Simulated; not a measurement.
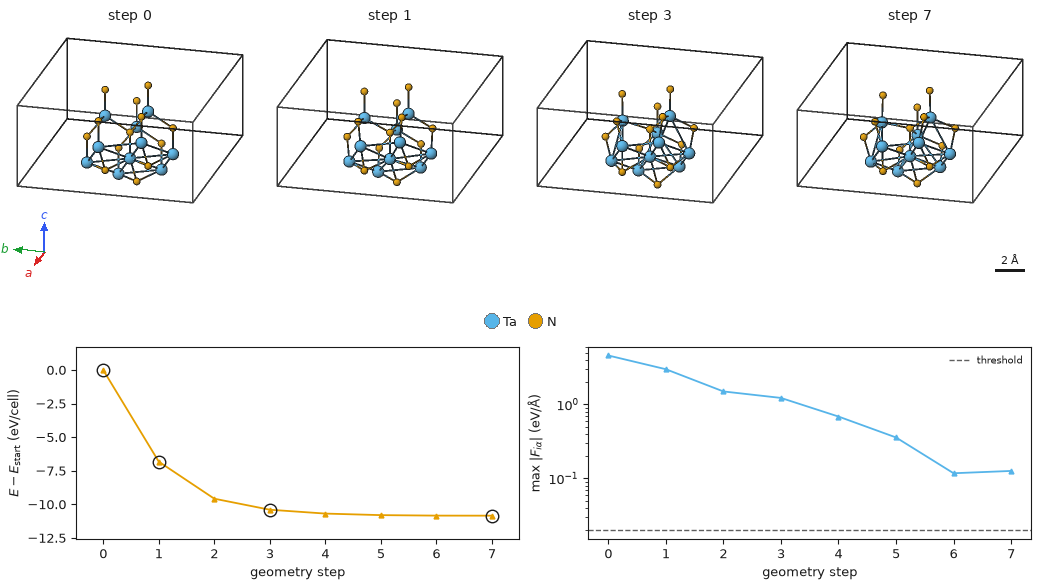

Frames of a relaxation of a wire of composition TaN, marked on the history of the run. Style: ball-and-stick. Shown: the cell of the calculation, with the vacuum cut short, from a free direction.

Case: wire along [0 0 1], 20 atoms a period.

The calculation used DFT PBE, scalar-relativistic, plane waves, PAW.

The input:
```yaml
crystal:
  lattice:
    - [15.3, 0.0, 0.0]
    - [0.0, 14.8, 0.0]
    - [0.0, 0.0, 6.1049970274]
  atoms:
    - { symbol: Ta, position: [0.3969969755, 0.3155662825, 0.0305473929], spin: 0.9 }
    - { symbol: Ta, position: [0.293993951, 0.5, 0.0305473929], spin: 0.9 }
    - { symbol: Ta, position: [0.6030030245, 0.3155662825, 0.0305473929], spin: 0.9 }
    - { symbol: Ta, position: [0.5, 0.5, 0.0305473929], spin: 0.9 }
    - { symbol: Ta, position: [0.3969969755, 0.6844337175, 0.0305473929], spin: 0.9 }
    - { symbol: Ta, position: [0.706006049, 0.5, 0.0305473929], spin: 0.9 }
    - { symbol: Ta, position: [0.6030030245, 0.6844337175, 0.0305473929], spin: 0.9 }
    - { symbol: Ta, position: [0.3969969755, 0.4385220942, 0.5305473929], spin: 0.9 }
    - { symbol: Ta, position: [0.6030030245, 0.4385220942, 0.5305473929], spin: 0.9 }
    - { symbol: Ta, position: [0.5, 0.6229558116, 0.5305473929], spin: 0.9 }
    - { symbol: "N", position: [0.3969969755, 0.3155662825, 0.3544526071], spin: 0.3 }
    - { symbol: "N", position: [0.293993951, 0.5, 0.3544526071], spin: 0.3 }
    - { symbol: "N", position: [0.6030030245, 0.3155662825, 0.3544526071], spin: 0.3 }
    - { symbol: "N", position: [0.5, 0.5, 0.3544526071], spin: 0.3 }
    - { symbol: "N", position: [0.3969969755, 0.6844337175, 0.3544526071], spin: 0.3 }
    - { symbol: "N", position: [0.706006049, 0.5, 0.3544526071], spin: 0.3 }
    - { symbol: "N", position: [0.6030030245, 0.6844337175, 0.3544526071], spin: 0.3 }
    - { symbol: "N", position: [0.3969969755, 0.4385220942, 0.8544526071], spin: 0.3 }
    - { symbol: "N", position: [0.6030030245, 0.4385220942, 0.8544526071], spin: 0.3 }
    - { symbol: "N", position: [0.5, 0.6229558116, 0.8544526071], spin: 0.3 }
basis:
  ecutwfc: 420
kpoints:
  mp_grid: { grid: [1, 1, 9] }
hamiltonian:
  xc: pbe
scf:
  occupations: { method: gaussian, width: 0.05 }
  lower_state_search: "off"
output:
  forces: true
  stress: true
  eigenvalues: true
  populations: true
  write_density: true
  write_potential: true
  elf: true
  volumetric_format: npy
magnetization:
  spin_polarized: true
relax:
  adjacent_minimum: "off"
  f_tol: 0.02
  max_steps: 45
  cell: { fix: [a, b, alpha, beta, gamma], stress_tol: 0.03 }
```

Command:
```bash
dft run input.yaml --threads 4 --pin off --max-ram 11264MiB --backend cpu --events-out ev --progress --plain --runs-dir out
```

**What happens along the run?**

The run was cut off at its time limit before it had confirmed the relaxation, so the last structure need not be the relaxed one. Over 7 geometry steps the energy falls by 10.838 eV per cell of the calculation. Largest force component: 4.6 eV/Å at the start, 0.13 eV/Å at the end. N14 moves most relative to the centre of the atoms: 0.42 Å. By element the largest moves are N 0.42 Å, Ta 0.42 Å. Along the periodic axis the drawn cell goes c 6.105 → 5.762 Å (−5.6 %). Near-neighbour distances that change, for instance: Ta5–Ta10 3.554 → 2.915 Å, Ta1–Ta8 3.554 → 2.915 Å, Ta1–Ta3 3.152 → 2.693 Å, Ta4–Ta10 3.554 → 3.129 Å. Among the angles between lasting bonds that change: N14–Ta8–N18 120.6° → 94.6°, Ta4–N14–Ta8 120.6° → 96.8°, Ta8–N14–Ta9 96.4° → 118.7°. The program noted that the starting moments weren't kept. From step 0 to 1: Ta atoms move most (0.19 Å), energy −6.817 eV per cell of the calculation. From step 1 to 3: N14 moves most (0.27 Å), energy −3.579 eV per cell of the calculation. From step 3 to 7: N14 moves most (0.15 Å), energy −0.442 eV per cell of the calculation.

The PBE cell relaxation behind this (20 atoms in its input) was stopped at its time limit after 32 min of wall time on 4 threads of Intel Xeon at 2.5 GHz (Skylake/Cascade Lake), with a peak memory of 3.7 GiB. The host was shared, and the program was a development build.
